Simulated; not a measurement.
A series of calculations on InSe

### Relaxation

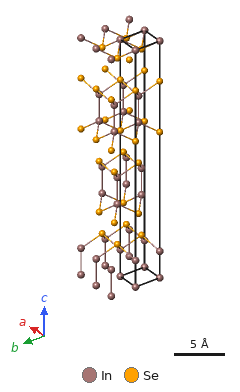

This is the input geometry for a relaxation of solid InSe (set up in R3m). Style: ball-and-stick. Shown: the conventional cell (3 times the calculation's cell), repeated 2 × 2 × 1 with one cell outlined, from a free direction. Lengths and directions refer to the drawn axes.

Computed with an electronic-structure code, DFT PBE+D3(BJ), scalar-relativistic, plane waves, PAW.

Input file:
```yaml
crystal:
  lattice:
    - [1.9999996503, 1.1547003365, 8.31667]
    - [-1.9999996503, 1.1547003365, 8.31667]
    - [0.0, -2.309400673, 8.31667]
  atoms:
    - { symbol: In, position: [0.0, 0.0, 0.0] }
    - { symbol: In, position: [0.1122, 0.1122, 0.1122] }
    - { symbol: Se, position: [0.6155, 0.6155, 0.6155] }
    - { symbol: Se, position: [0.83, 0.83, 0.83] }
basis:
  ecutwfc: 420
kpoints:
  mp_grid: { grid: [12, 12, 12] }
hamiltonian:
  xc: pbe
  dispersion: d3bj
scf:
  occupations: { method: gaussian, width: 0.02 }
output:
  forces: true
  stress: true
  eigenvalues: true
relax:
  adjacent_minimum: "off"
  f_tol: 0.005
  max_steps: 80
  cell: { stress_tol: 0.05 }
```

Launched with:
```bash
dft run input.yaml --threads 4 --pin off --max-ram 10240MiB --backend cpu --events-out ev --progress --plain --runs-dir out
```

Question: Predict the outcome.

Answer: After 4 accepted moves (5 points after the start) the energy has fallen by 10.0 meV per cell of the calculation. The largest force component goes from 0.23 to 0.0023 eV/Å. The pressure goes from 1.06 to 0.00 GPa. At 1 point the geometry stayed and the basis and grid were re-selected for the new cell (energy shift of 0.4 meV per cell of the calculation at most each time). The largest move relative to the cell is that of Se3, 0.009 Å along −c. Largest moves by element: Se 0.009 Å, In 0.001 Å. The drawn cell changes as follows: a = b 4.000 → 4.036 Å (+0.9 %), c 24.950 → 24.910 Å (−0.2 %); the volume changes by +1.7 %. Some distances before and after: In1–Se3 2.639 → 2.661 Å, In1–In2 2.799 → 2.793 Å. The space group stays R3m (No. 160).

After the run, drawn alike:

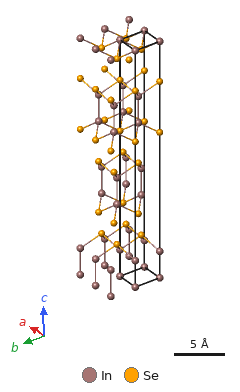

### Relaxation

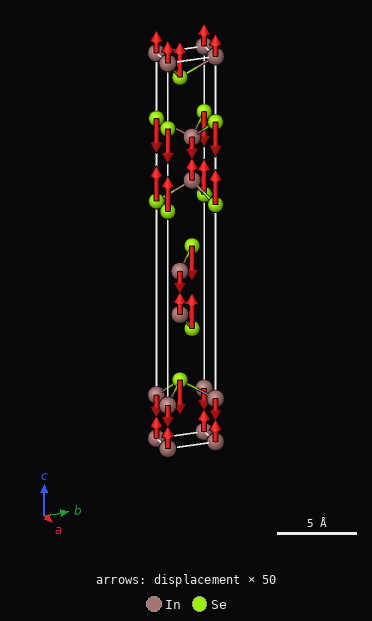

A relaxation of solid InSe (set up in R3m). The starting structure is drawn; red arrows show the displacements (the part carried along by the change of the cell is left out), magnified 50 times.

A ball-and-stick model of the conventional cell (3 times the calculation's cell), seen slightly off an axis. Lengths and directions refer to the drawn axes.

The calculation used DFT PBEsol, scalar-relativistic, plane waves, PAW. Settings: plane-wave cutoff 420 eV; k-point mesh 12 × 12 × 12; occupations gaussian; smearing width 0.01 eV; no spin polarisation; cell and atoms relaxed; force threshold 0.005 eV/Å; at most 80 steps.

### Atoms of which element are displaced furthest, and by how much?

Selenium: up to 0.047 Å, against 0.030 Å for indium.

### Describe the change and its energy.

Over 4 accepted moves (6 points after the start) the energy falls by 1.0 meV per atom. The largest force component goes from 0.16 to 0.00055 eV/Å. Pressure: 0.24 GPa at the start and 0.00 GPa at the end. The line search rejected the trial step at point 1 of the run, counted from 0. At 1 point the geometry stayed and the basis and grid were re-selected for the new cell (energy shift of 0.1 meV per atom at most each time). The largest moves relative to the cell, 0.047 Å, are those of Se atoms. Largest moves by element: Se 0.047 Å, In 0.030 Å. The volume changes by +1.8 %, with a = b 4.000 → 4.009 Å (+0.2 %), c 24.950 → 25.288 Å (+1.4 %). Some distances before and after: In–In 2.799 → 2.777 Å, In–Se 2.638 → 2.643 Å. The space group stays R3m (No. 160).

### A change

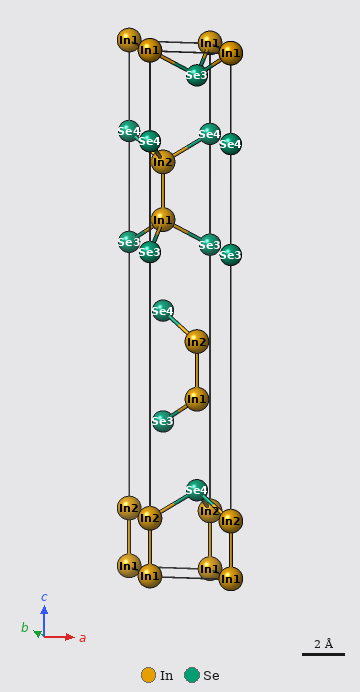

This is solid InSe (set up in R3m). The picture is a ball-and-stick view of the conventional cell (3 times the calculation's cell), seen slightly off an axis. Lengths and directions refer to the drawn axes.

All numbers below come from DFT PBEsol, scalar-relativistic, plane waves, PAW. Settings: plane-wave cutoff 420 eV; k-point mesh 12 × 12 × 12; occupations gaussian; no spin polarisation. Smearing widths differ between the runs.

Now this is done to it. Every indium atom is replaced by gallium, which gives GaSe. Cell and atoms are relaxed again (to zero pressure within 0.1 GPa, forces under 0.01 eV/Å).

Predict the response.

The volume per atom goes from 29.33 to 24.80 Å³. The volume changes by −15.4 %, with a = b 4.009 → 3.747 Å (−6.5 %), c 25.288 → 24.475 Å (−3.2 %). The space group stays R3m (No. 160).

The changed structure in the same view:

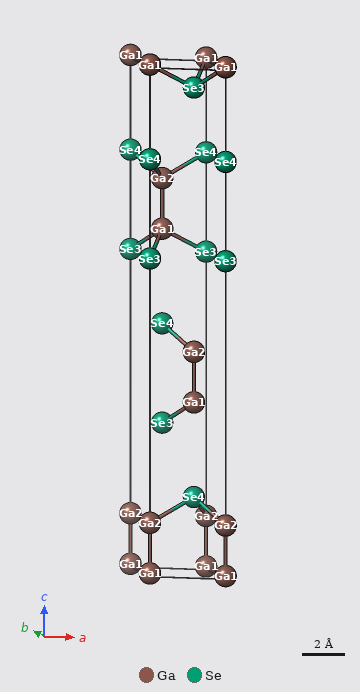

Time and hardware: one of the runs behind this, the PBE+D3(BJ) cell relaxation (4 atoms in its input), took 2 min (wall time) on 4 threads of Arm Neoverse V1, with a peak memory of 0.86 GiB. The host was shared, and the program was a development build.
